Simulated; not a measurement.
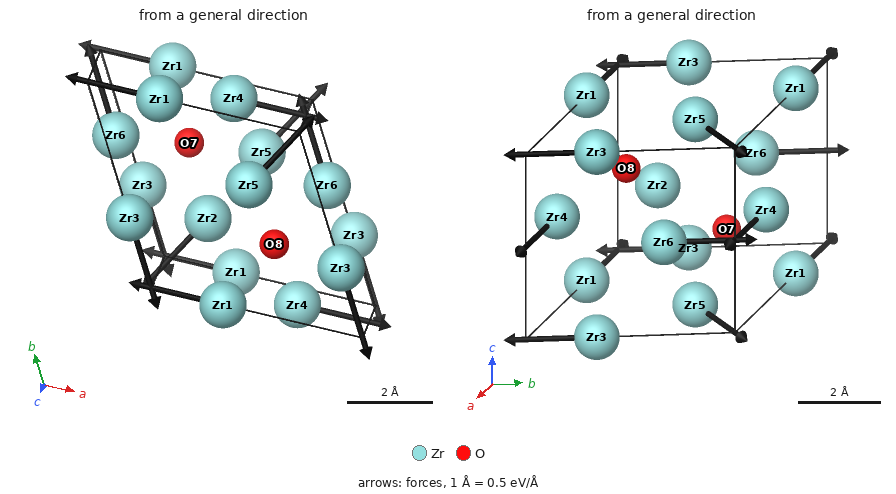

An orthographic spheres-only view of the structure, from two general directions. Atoms at the boundary of the simulation cell (the box) are drawn once for each face, edge or corner they touch. The arrows are the computed forces on the atoms.

System: Zr₃O. Calculation details: unnamed code, DFT PBEsol, scalar-relativistic, plane waves, PAW; plane waves to 420 eV, Brillouin-zone sampling on a 12×12×8 mesh, Gaussian smearing of 0.15 eV, no spin polarisation.

### Has this structure been optimised to equilibrium?

No. The atoms still feel forces of up to about 0.89 eV/Å, far above a usual threshold of 0.01 to 0.03 eV/Å.

The structure comes from a structure as deposited in the Crystallography Open Database. The cell was then strained or its atoms displaced on purpose. The program was used for an electronic-structure calculation on it.

The PBEsol single point behind this (8 atoms in its input) took 11 s (wall time) on 2 threads of Intel Xeon 6975P-C (Granite Rapids), with a peak memory of 0.68 GiB. The host was shared, so the time is rough. The program was a development build.
